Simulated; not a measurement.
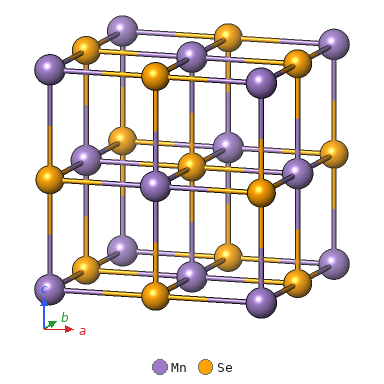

System: MnSe, space group Fm-3m (No. 225). The picture shows the conventional cell.

Starting cell:
```xyz
2
Lattice="0.0000 2.7200 2.7200 2.7200 0.0000 2.7200 2.7200 2.7200 0.0000" Properties=species:S:1:pos:R:3 pbc="T T T"
Mn    0.0000    0.0000    0.0000
Se    2.7200    2.7200    2.7200
```

Calculation: volume and cell lengths of one structure relaxed by several density functionals; plane waves with PAW datasets, Γ-centred k mesh. All runs: collinear spin. The state reached is ferromagnetic.

- occupations: Gaussian
- smearing width: 0.1 eV

The space group named is that of the starting cell.

What does the calculation give for the volume by functional? The cases: PBE+D3(BJ); PBEsol; PBE.

PBEsol gives 18.05 Å³/atom, PBE+D3(BJ) 18.17 Å³/atom and PBE 19.48 Å³/atom.

| functional | volume (Å³/atom) |
| --- | --- |
| PBE+D3(BJ) | 18.17 |
| PBEsol | 18.05 |
| PBE | 19.48 |

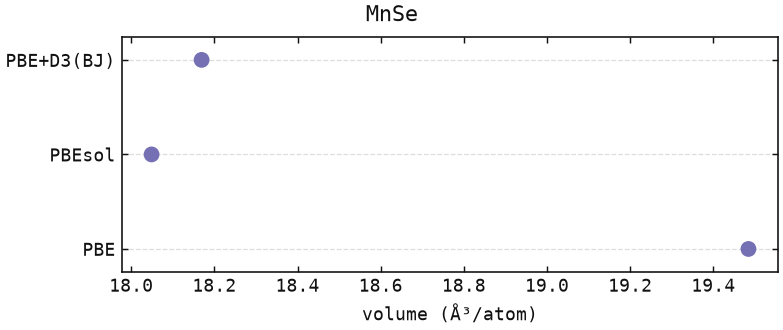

Note: another magnetic order may lie lower.

Wall time of the runs with 2 atoms in the input, where recorded: PBE cell relaxation, 50 s; PBE+D3(BJ) cell relaxation, 64 s; PBEsol cell relaxation, 64 s. They ran on one thread of Arm Neoverse V1. Each time covers all that its run computed. The hosts were shared with other jobs. The program was a development build.
